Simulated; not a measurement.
System: TiS₂, space group P-3m1 (No. 164).

Starting cell:
```yaml
crystal:
  lattice:
    - [3.41200, 0.00000, 0.00000]
    - [-1.70600, 2.95488, 0.00000]
    - [0.00000, 0.00000, 5.69500]
  atoms:
    - { symbol: Ti, position: [0.00000, 0.00000, 0.00000] }
    - { symbol: S, position: [0.66667, 0.33333, 0.75000] }
    - { symbol: S, position: [0.33333, 0.66667, 0.25000] }
```

Calculation: all-electron LAPW DFT, no spin polarisation; energies at scaled volumes of the given cell, shape and fractions fixed, counted from the fit's minimum, third-order Birch-Murnaghan fit. Level: r2SCAN.

- k mesh: 9×9×5
- occupations: Fermi–Dirac
- smearing width: 0.05 eV
- potentials: all electron LAPW, scalar relativistic
- program settings: basis error eV/atom 0.002

Predict the energy against volume. The volume takes the values 17.99, 18.37, 18.76, 19.14, 19.52, 19.90, 20.29 Å³/atom.

A third-order Birch–Murnaghan fit gives V0 = 19.10 Å³/atom, B0 = 104 GPa and B′ = 4.0. The energy is 23.08 meV/atom at volume 17.99 Å³/atom and 21.66 meV/atom at 20.29 Å³/atom; the lowest computed point is at volume 19.14 Å³/atom (0.01 meV/atom), in a single well.

```csv
volume (Å³/atom),energy (meV/atom)
17.99,23.08
18.37,9.58
18.76,2.07
19.14,0.01
19.52,2.92
19.90,10.28
20.29,21.66
```

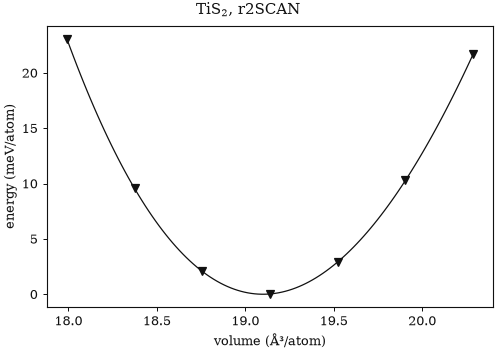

Caveats: shape and atomic fractions are frozen while scaling, which makes layered, chain and framework solids too stiff.

The r2SCAN equation of state behind this (3 atoms in its input) needed 1.8 min of wall time on 2 threads of AMD EPYC 7R43 (Zen 3). The host was shared, and the program was a development build.
